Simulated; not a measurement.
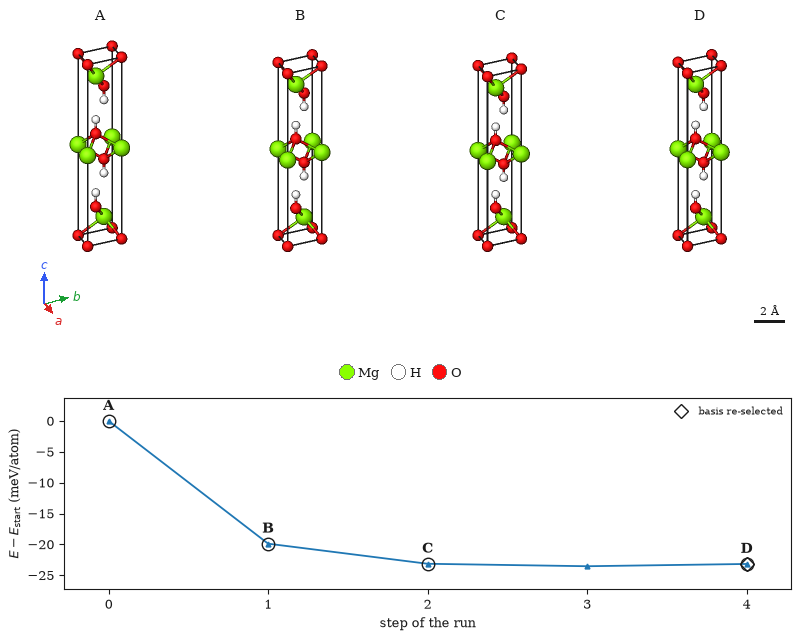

Frames of a relaxation of a crystal of Mg$_{3}$H$_{4}$O$_{5}$ (built on the database type) (coarse preliminary run), marked on the history of the run. Style: ball-and-stick. Shown: the cell of the calculation, slightly off an axis.

Case: structure reported for this formula (P-3m1, No. 164).

The calculation used DFT r2SCAN, scalar-relativistic, plane waves, PAW.

The input:
```yaml
crystal:
  lattice:
    - [3.1119995425, 0.0, 0.0]
    - [-1.5559997712, 2.6950706604, 0.0]
    - [0.0, 0.0, 12.768]
  atoms:
    - { symbol: Mg, position: [0.0, 0.0, 0.5] }
    - { symbol: Mg, position: [0.6666666667, 0.3333333333, 0.9033] }
    - { symbol: Mg, position: [0.3333333333, 0.6666666667, 0.0967] }
    - { symbol: H, position: [0.3333333333, 0.6666666667, 0.3359] }
    - { symbol: H, position: [0.6666666667, 0.3333333333, 0.6641] }
    - { symbol: H, position: [0.3333333333, 0.6666666667, 0.7382] }
    - { symbol: H, position: [0.6666666667, 0.3333333333, 0.2618] }
    - { symbol: O, position: [0.3333333333, 0.6666666667, 0.4134] }
    - { symbol: O, position: [0.6666666667, 0.3333333333, 0.5866] }
    - { symbol: O, position: [0.3333333333, 0.6666666667, 0.8158] }
    - { symbol: O, position: [0.6666666667, 0.3333333333, 0.1842] }
    - { symbol: O, position: [0.0, 0.0, 0.0] }
basis:
  ecutwfc: 500
kpoints:
  mp_grid: { grid: [6, 6, 2] }
hamiltonian:
  xc: r2scan
scf:
  occupations: { method: gaussian, width: 0.1 }
  lower_state_search: "off"
output:
  forces: true
  stress: true
  eigenvalues: true
relax:
  adjacent_minimum: "off"
  f_tol: 0.04
  max_steps: 70
  cell: { stress_tol: 0.4 }
```

Run as
```bash
dft run input.yaml --threads 1 --pin off --max-ram 2560MiB --backend cpu --events-out ev --progress --plain --runs-dir out
```

What happens along the run?

The largest moves relative to the cell, 0.035 Å, are those of Mg2 and Mg3. Mg3 goes along +c. By element the largest moves are Mg 0.035 Å, H 0.033 Å, O 0.017 Å. The volume changes by −6.5 %, with a = b 3.112 → 3.083 Å (−0.9 %), c 12.768 → 12.163 Å (−4.7 %). Some distances before and after: Mg2–O10 2.116 → 2.065 Å, Mg1–O8 2.110 → 2.066 Å, H4–O8 0.990 → 0.957 Å, Mg2–O12 2.180 → 2.153 Å. The space group stays P-3m1 (No. 164). The energy falls by 23.2 meV per atom in 3 accepted moves (4 points after the start). Largest force component: 1.5 eV/Å at the start, 0.018 eV/Å at the end. Pressure: −8.23 GPa at the start and 0.10 GPa at the end. The SCF was repeated once at an unchanged geometry on a basis and grid sized afresh for the cell, which shifted the energy by 0.4 meV per atom at most. Energy changes below include the shifts from bases selected anew. From step 0 to 1: H atoms move most (0.03 Å), volume −3.5 %, energy −19.9 meV per atom. From step 1 to 2: H atoms move most (0.07 Å), volume −4.4 %, energy −3.3 meV per atom. From step 2 to 4: H atoms move most (0.06 Å), volume +1.3 %, energy 0.0 meV per atom.

```json
{"step": "0", "E − E(0), meV/atom": "0.00", "largest force component, eV/Å": "1.5209", "pressure, GPa": "-8.23", "volume, Å³/atom": "8.924", "note": ""}
{"step": "1", "E − E(0), meV/atom": "-19.88", "largest force component, eV/Å": "0.3094", "pressure, GPa": "-3.37", "volume, Å³/atom": "8.614", "note": ""}
{"step": "2", "E − E(0), meV/atom": "-23.14", "largest force component, eV/Å": "0.1517", "pressure, GPa": "0.06", "volume, Å³/atom": "8.236", "note": ""}
{"step": "3", "E − E(0), meV/atom": "-23.54", "largest force component, eV/Å": "0.0181", "pressure, GPa": "0.07", "volume, Å³/atom": "8.346", "note": ""}
{"step": "4", "E − E(0), meV/atom": "-23.17", "largest force component, eV/Å": "0.0183", "pressure, GPa": "0.10", "volume, Å³/atom": "8.346", "note": "same geometry, new basis"}
```

Run time: the r2SCAN cell relaxation behind this (12 atoms in its input) took 43 s (wall time) on one thread of Arm Neoverse V2, with a peak memory of 0.61 GiB. The host was shared, so the time is rough. The program was a development build.
